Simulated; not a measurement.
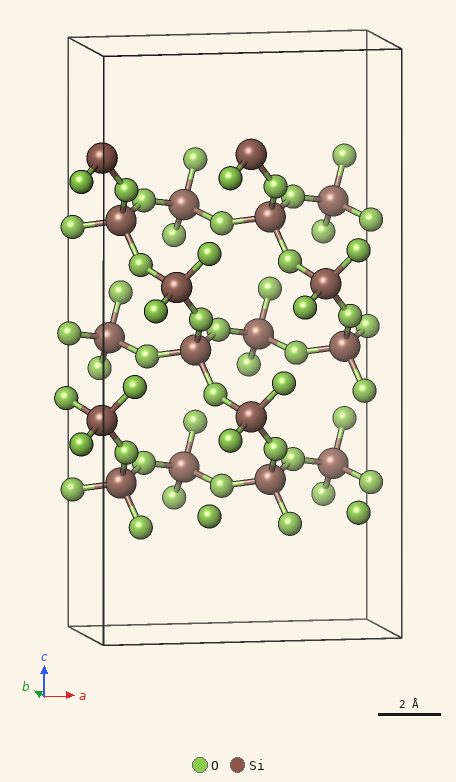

**Figure 1.** The structure as given in the input (ball-and-stick view of the 2 × 1 repeat of the cell, with the vacuum cut short, seen slightly off an axis; bonded neighbours outside the cell are drawn too). An atom can appear more than once, as a periodic image. Near neighbours in the periodic cell (some may lie outside the picture): O has 1 Si at 1.62 Å; O has 2 Si at 1.62 Å; Si has 4 O at 1.62 Å; Si has 2 O at 1.62 Å.

**Single-point calculation, with input and output: SiO2 (part 1 of 2)**

System: SiO2 (slab, 27 atoms in the cell).
Method: DFT PBEsol, scalar-relativistic, plane waves, PAW, no spin polarisation.

The structure derives from an entry of the Crystallography Open Database. It belongs to a series of runs on one base structure; here: (1 1 0) slab cut from the bulk. Figures and captions count atoms from 1; the log counts them from 0 in places.

The program's output
```
Engine: dft, x86_64-unknown-linux-gnu
Pseudopotentials: kind: paw
Pseudopotential: O, paw, valence charge 6, recommended cutoff 420 eV (normal), O.paw
Pseudopotential: Si, paw, valence charge 4, recommended cutoff 420 eV (normal), Si.paw
Functional definition: PBEsol
  exchange = pbesol_x
  correlation = pbesol_c
Crystal: 27 atoms, lattice volume = 732.977 Å³
Basis set: ecut = 420 eV, 14301 PW (Γ), exchange–correlation on 72×80×384 points (8 copies of the dense FFT grid, shifted against one another)
Bands: 99, of which v1, the nominal top of the filled ones, is band 72 counted from 1 (71 counted from 0)
Symmetry: 1 space group operations
Space group: P1 (ITA 1), of the structure as read, at distance tolerance 9.0e-5 Å
k-points: 16 of 30 (time reversal used)
Non-local potential: O, projectors of the file, l = 0: 2, l = 1: 2, l = 2: 1
Non-local potential: Si, projectors of the file, l = 0: 2, l = 1: 2, l = 2: 2
PAW form: soft (Blöchl's): semilocal exchange-correlation on the pseudo side does not see the compensation charge
PAW frozen core: O, regenerated for the run's functional, and the local potential with it (the file was generated under x = pbe(κ = 0.804, μ = 0.2195149727645171), c = pbe(β = 0.06672455060314922))
PAW frozen core: Si, regenerated for the run's functional, and the local potential with it (the file was generated under x = pbe(κ = 0.804, μ = 0.2195149727645171), c = pbe(β = 0.06672455060314922))
PAW one-centre angular grid: O, 110 points (default); XC on 64 Gauss nodes
PAW one-centre angular grid: Si, 110 points (default); XC on 64 Gauss nodes
Initial density: superposition of atomic densities (neutral atoms: chi_scale 0, normalization atom), corrected by the library's trained network
Initial wavefunctions: pseudopotential atomic-orbital guess
Functional: x = pbesol(κ = 0.804, μ = 0.12345679012345678), c = pbesol(β = 0.046)
SCF iter   1: F=—  HF=-15708.769011 eV  |F-HF|=—  |Δ(HF+E_count)|=         —  Δρ=1.29e-2  dr2=1.06e0  ethr=1.77e-3  p=0.633 e·Å  D=1.56e-1 V/Å  ΔV_dip=-4.26 eV  dr2_dipole=2.22e-1  V_vac-E_F(+/−)=5.11/9.37 eV  ⟨swp⟩=7.7  Hψ=8301  notcnv=0  defer=255
efield: sawtooth ramp at fractional position 0.9800 (placed from the atoms, in the widest stretch of the axis that holds none; the zero of the levels goes with the place), width 0.0400; the density the first Hamiltonian is built on has a dipole p = 0.633 e·Å; the dipole correction subtracts the counter field D = 1.56e-1 V/Å, which shifts the + side's vacuum level by -4.26 eV against the − side's; the planar-averaged density in the ramp window peaks in size at 1.0e-5 e/Å³
preconditioner: auto → LDOS  [metal: Δε(μ)=0.023 eV  Ē_g=15.229 eV  σ=0.050 eV  W_gap=0.25  n_scr=122 (ndim 8)  ℏωp=16.5 eV  f_vac=0.504  D(μ)=9.22/eV (n_scr^D=44)  β→1.0]
SCF iter   2: F=—  HF=-15716.672507 eV  |F-HF|=—  |Δ(HF+E_count)|=    7.90e0  Δρ=3.91e-2  dr2=9.68e1  ethr=7.34e-4  p=-0.190 e·Å  D=-4.69e-2 V/Å  ΔV_dip=1.28 eV  dr2_dipole=7.60e1  V_vac-E_F(+/−)=8.06/6.79 eV  ⟨swp⟩=5.4  Hψ=3339  notcnv=0  defer=342  recentre
preconditioner: auto → Resta (q_TF=auto, 2.080 Å⁻¹)  ε∞=2.0  [insulator: Δε(μ)=2.520 eV  Ē_g=16.099 eV  σ=0.050 eV  W_gap=1.00  n_scr=122 (ndim 8)  ℏωp=16.5 eV  f_vac=0.501  D(μ)=0.00/eV (n_scr^D=0)  ε∞_Penn≈2.0  vacuum switching on, ρ_ref=1.9e-2 e/Å³  β→0.5]
SCF iter   3: F=—  HF=-15708.712476 eV  |F-HF|=—  |Δ(HF+E_count)|=    7.96e0  Δρ=8.36e-3  dr2=7.10e-1  ethr=7.34e-4  p=0.668 e·Å  D=1.65e-1 V/Å  ΔV_dip=-4.49 eV  dr2_dipole=2.45e-1  V_vac-E_F(+/−)=4.90/9.39 eV  ⟨swp⟩=3.9  Hψ=3019  notcnv=0  defer=354
SCF iter   4: F=—  HF=-15708.668537 eV  |F-HF|=—  |Δ(HF+E_count)|=   4.39e-2  Δρ=1.21e-2  dr2=1.81e0  ethr=4.93e-4  p=0.646 e·Å  D=1.59e-1 V/Å  ΔV_dip=-4.34 eV  dr2_dipole=1.46e-1  V_vac-E_F(+/−)=5.02/9.36 eV  ⟨swp⟩=2.1  Hψ=1844  notcnv=0  defer=348
SCF iter   5: F=—  HF=-15708.617908 eV  |F-HF|=—  |Δ(HF+E_count)|=   5.06e-2  Δρ=5.30e-3  dr2=3.98e-1  ethr=4.93e-4  p=0.660 e·Å  D=1.63e-1 V/Å  ΔV_dip=-4.44 eV  dr2_dipole=2.16e-1  V_vac-E_F(+/−)=4.97/9.41 eV  ⟨swp⟩=1.8  Hψ=1250  notcnv=0  defer=348
SCF iter   6: F=—  HF=-15708.535648 eV  |F-HF|=—  |Δ(HF+E_count)|=   8.23e-2  Δρ=2.88e-3  dr2=1.68e-1  ethr=2.77e-4  p=0.530 e·Å  D=1.31e-1 V/Å  ΔV_dip=-3.56 eV  dr2_dipole=1.00e-1  V_vac-E_F(+/−)=5.82/9.38 eV  ⟨swp⟩=2.3  Hψ=1750  notcnv=0  defer=345
SCF iter   7: F=—  HF=-15708.516842 eV  |F-HF|=—  |Δ(HF+E_count)|=   1.88e-2  Δρ=2.02e-3  dr2=1.07e-1  ethr=1.17e-4  p=0.496 e·Å  D=1.22e-1 V/Å  ΔV_dip=-3.34 eV  dr2_dipole=7.96e-2  V_vac-E_F(+/−)=6.04/9.37 eV  ⟨swp⟩=1.6  Hψ=1364  notcnv=0  defer=345
SCF iter   8: F=—  HF=-15708.702553 eV  |F-HF|=—  |Δ(HF+E_count)|=   1.86e-1  Δρ=2.82e-2  dr2=5.33e1  ethr=7.46e-5  p=0.391 e·Å  D=9.64e-2 V/Å  ΔV_dip=-2.63 eV  dr2_dipole=4.21e1  V_vac-E_F(+/−)=6.62/9.25 eV  ⟨swp⟩=2.8  Hψ=1907  notcnv=0  defer=345  recentre
SCF iter   9: F=—  HF=-15708.500009 eV  |F-HF|=—  |Δ(HF+E_count)|=   2.03e-1  Δρ=4.69e-3  dr2=1.54e0  ethr=7.46e-5  p=0.422 e·Å  D=1.04e-1 V/Å  ΔV_dip=-2.84 eV  dr2_dipole=1.21e0  V_vac-E_F(+/−)=6.49/9.33 eV  ⟨swp⟩=1.7  Hψ=1361  notcnv=0  defer=345
SCF iter  10: F=—  HF=-15708.493826 eV  |F-HF|=—  |Δ(HF+E_count)|=   6.18e-3  Δρ=1.66e-3  dr2=1.65e-1  ethr=7.46e-5  p=0.427 e·Å  D=1.05e-1 V/Å  ΔV_dip=-2.87 eV  dr2_dipole=1.30e-1  V_vac-E_F(+/−)=6.47/9.34 eV  ⟨swp⟩=1.0  Hψ=1239  notcnv=0  defer=345
SCF iter  11: F=—  HF=-15708.493186 eV  |F-HF|=—  |Δ(HF+E_count)|=   6.40e-4  Δρ=9.81e-4  dr2=6.03e-2  ethr=7.46e-5  p=0.429 e·Å  D=1.06e-1 V/Å  ΔV_dip=-2.88 eV  dr2_dipole=4.78e-2  V_vac-E_F(+/−)=6.46/9.34 eV  ⟨swp⟩=1.1  Hψ=1240  notcnv=0  defer=345
SCF iter  12: F=—  HF=-15708.492749 eV  |F-HF|=—  |Δ(HF+E_count)|=   4.37e-4  Δρ=1.95e-4  dr2=5.47e-4  ethr=4.19e-5  p=0.432 e·Å  D=1.07e-1 V/Å  ΔV_dip=-2.90 eV  dr2_dipole=2.83e-4  V_vac-E_F(+/−)=6.44/9.35 eV  ⟨swp⟩=1.0  Hψ=1239  notcnv=0  defer=345
SCF iter  13: F=—  HF=-15708.492767 eV  |F-HF|=—  |Δ(HF+E_count)|=   1.76e-5  Δρ=2.69e-4  dr2=4.74e-3  ethr=3.80e-7  p=0.433 e·Å  D=1.07e-1 V/Å  ΔV_dip=-2.91 eV  dr2_dipole=3.61e-3  V_vac-E_F(+/−)=6.44/9.35 eV  ⟨swp⟩=2.0  Hψ=2003  notcnv=0  defer=345
SCF iter  14: F=—  HF=-15708.492724 eV  |F-HF|=—  |Δ(HF+E_count)|=   4.26e-5  Δρ=1.57e-4  dr2=1.33e-3  ethr=3.80e-7  p=0.432 e·Å  D=1.07e-1 V/Å  ΔV_dip=-2.90 eV  dr2_dipole=9.84e-4  V_vac-E_F(+/−)=6.45/9.35 eV  ⟨swp⟩=1.0  Hψ=1239  notcnv=0  defer=345
SCF iter  15: F=—  HF=-15708.492725 eV  |F-HF|=—  |Δ(HF+E_count)|=   8.45e-7  Δρ=1.93e-4  dr2=1.16e-3  ethr=3.80e-7  p=0.432 e·Å  D=1.07e-1 V/Å  ΔV_dip=-2.90 eV  dr2_dipole=7.48e-4  V_vac-E_F(+/−)=6.45/9.35 eV  ⟨swp⟩=1.0  Hψ=1384  notcnv=0  defer=345
SCF iter  16: F=—  HF=-15708.492712 eV  |F-HF|=—  |Δ(HF+E_count)|=   1.35e-5  Δρ=1.87e-5  dr2=5.99e-6  ethr=3.80e-7  p=0.432 e·Å  D=1.07e-1 V/Å  ΔV_dip=-2.90 eV  dr2_dipole=2.61e-6  V_vac-E_F(+/−)=6.44/9.35 eV  ⟨swp⟩=1.1  Hψ=1240  notcnv=0  defer=345
SCF iter  17: F=—  HF=-15708.492915 eV  |F-HF|=—  |Δ(HF+E_count)|=   2.04e-4  Δρ=1.46e-5  dr2=1.39e-5  ethr=4.16e-9  p=0.432 e·Å  D=1.07e-1 V/Å  ΔV_dip=-2.90 eV  dr2_dipole=1.12e-5  V_vac-E_F(+/−)=6.44/9.35 eV  ⟨swp⟩=1.2  Hψ=1565  notcnv=0  defer=345
SCF iter  18: F=-15708.492915 eV  HF=-15708.492915 eV  |F-HF|=1.97e-9  |Δ(HF+E_count)|=   8.87e-8  Δρ=3.35e-6  dr2=6.21e-8  ethr=6.94e-11  p=0.432 e·Å  D=1.07e-1 V/Å  ΔV_dip=-2.91 eV  dr2_dipole=3.77e-10  V_vac-E_F(+/−)=6.44/9.35 eV  ⟨swp⟩=26.2  Hψ=17580  notcnv=0
SCF 1 converged in 18 iterations: F = -15708.492915 eV  dr2 = 6.21e-8
  greatest PAW one-centre occupation: 0.881 electrons in one spin orbital (limit 2), on the O atom at site 0 (counted from 0), in its partial waves of l = 0
```

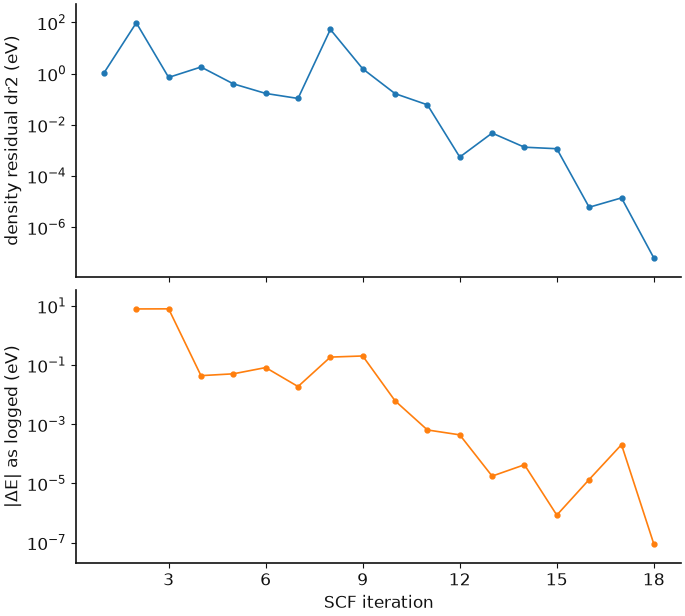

**Figure 2.** Convergence of the self-consistent field: density residual dr2 and size of the energy change against the SCF iteration. The residual falls unevenly and jumps up by a factor of two or more 5 times on the way down.

```
WARN: The output density's exchange-correlation potential varies sharply where the density is thin. Do not read a vacuum level from v_tot or v_xc, or from such a field of the output density. On a cell that repeats whose density bears no net charge and no dipole along the vacuum's axis use v_es (v_loc + v_h of the components); under efield.dipole_correction with no amplitude use v_es + v_field, which holds any external_charges[].barrier, or the levels of the report's work_function block, which leave it out; under a non-zero efield.amplitude the vacuum is tilted and has no level; on a cell that repeats and bears such a dipole with no correction it is tilted too, and efield.dipole_correction with no amplitude gives each side of its ramp a level where efield: is served; in a cell that repeats whose density bears a net charge (total_charge, or a fill off its count) it is curved and has none; of a slab under crystal.periodic whose density bears no net charge use v_es, which has a level on each side, short of where the two are joined; of another it falls or rises all the way out and has none; of a slab beside external_charges read slab_vacuum_level instead, which it has where they leave it neutral. The grid or the basis barely resolves most such structure, and the values can differ between equally converged runs; as a rule a tighter scf.convergence.dr2_threshold does not remove it. Where the density itself ripples (under the LDA too) a higher basis.ecutwfc lessens it. The files hold the spikes' plane waves up to the density's cutoff. Files: v_tot_of_output_density and the like, and their columns of v_z.tsv (output.write_potential); v_xc_of_output_density and the like, and their columns of v_comp_z.tsv (output.write_potential_components). Measured: with its Gaussian average of σ = 0.25 Å subtracted twice, the exchange-correlation potential is over 0.1 eV at 1068 of the grid points where the equally averaged density (valence and model cores) is under 1e-3 e/Å³, and 0.404 eV at the most among them, at an averaged density of 9.0e-4 e/Å³. The input density's (outcome.potential() and, of a run that writes arrays, v_tot and v_xc) is over 0.1 eV, so measured, at 913 points of its own thin density, 0.404 eV at the most. See output.write_potential in the manual, Limitations
SCF converged after 18 iterations
Free energy (F): -15708.492915 eV
Harris-Foulkes:  -15708.492915 eV  (|F-HF|=1.97e-9)
Internal energy: -15708.468260 eV  (E = F + TS)
E sigma→0 (E₀):  -15708.480587 eV
Entropy (-TS):   -0.024656 eV (-0.913 meV/atom)
Fermi energy:    -2.498621 eV
Dipole field:    D = 0.106712 V/Å  (p = 0.432257 e·Å, saw-weighted, corrected)
Work function:   Φ+ = 6.4424 eV   Φ− = 9.3482 eV
Levels:          The Fermi level and band energies are counted from a zero that moves with the ramp; work functions are not
--- Per-component energies (eV) ---
  E_band       = -1477.839835
  E_kinetic    = 3586.652302
  E_local      = -98060.769507  (includes V_loc(G=0)·N_el)
  E_nonlocal   = 1092.943527
  E_hartree    = 47345.779686
  E_xc         = -1806.605297
  E_vxc        = -2107.742196  (∫ρ·V_xc dr)
  E_paw        = -7247.818221  (= ΣΔE_a)
  E_vpaw       = -682.621477  (= ΣTr[D̂ρ^β])
  E_aug_tail   = 0.046097  (compensation charges beyond the density's cutoff)
  E_efield     = 0.023063  (sawtooth field / dipole correction)
  E_vefield    = 2.091921  (∫n·V_field dr)
  E_ewald      = 39380.360861
  E_core_change = 0.919228  (= ΣΔE_core)
  E_smearing   = -0.024656  (= −TS)
  E_closure    = 0.000000  (closes the sum)
  Σ components = -15708.492915   (vs F -15708.492915, Δ=0.00e0)
--- Forces (eV/Å), atoms counted from 1 ---
  atom   1  O      0.41551625    -0.58329183    -0.20127717
  atom   2  O     -0.12939283     0.48332510    -0.47832640
  atom   3  O     -0.16285090     0.13036546     0.24511564
  atom   4  Si     0.16283920    -0.48094578    -0.42320524
  atom   5  Si    -0.32086311     0.35492108    -0.56457992
  atom   6  O      0.01343743     0.10043786     0.43682879
  atom   7  O     -0.16084173     0.01390160     0.56641805
  atom   8  O      0.17244526     0.02837418     0.68250853
  atom   9  Si    -0.00201299    -0.06724220    -0.56355197
  atom  10  O     -0.09188003     0.10586869     0.28202671
  atom  11  O      0.08103700    -0.11924932     0.31199504
  atom  12  O     -0.00332495     0.00981183     0.14792902
  atom  13  Si     0.04157974     0.01995594    -0.44912687
  atom  14  Si    -0.04212278     0.02731208    -0.45628546
  atom  15  O      0.00328486     0.00767523     0.15383058
  atom  16  O     -0.06376494    -0.10754370     0.29059548
  atom  17  O      0.08344471     0.09344208     0.28067862
  atom  18  Si    -0.02140277    -0.02594566    -0.54502396
  atom  19  O     -0.05991167     0.11607609     0.18943187
  atom  20  O      0.05215749    -0.10093995     0.27562688
  atom  21  O      0.00527311    -0.04934276     0.17222873
  atom  22  Si     0.15864045     0.08620681    -0.69347173
  atom  23  Si    -0.12783894    -0.07192886    -0.75682269
  atom  24  O     -0.02421827    -0.00836828     0.16051976
  atom  25  O      0.21020981     0.12027527    -0.63142924
  atom  26  O     -0.18410222    -0.32603695    -0.26423053
  atom  27  Si    -0.00537345     0.24285909     1.83190375
  max |Σ_I F_I| component: 3.06e-4 eV/Å
--- Stress (GPa, compression-positive) ---
        0.282840       0.379160      -0.058110
        0.379162       0.152511       0.117594
       -0.058110       0.117597       1.061064
  P = ⅓ Tr σ = 0.4988 GPa (4.988 kbar)
--- Band table (eV; the first three rows and the last of 16) ---
```

Time and hardware: a run of the PBEsol single point behind this (27 atoms in its input) took 20 s of wall time on 4 threads of AMD EPYC 9R45 (Zen 5), with a peak memory of 2.1 GiB. The command was `dft run input.yaml --threads 4 --pin off --max-ram 10240MiB --backend cpu --events-out ev --progress --plain --runs-dir out`. The host was shared, and the program was a development build.
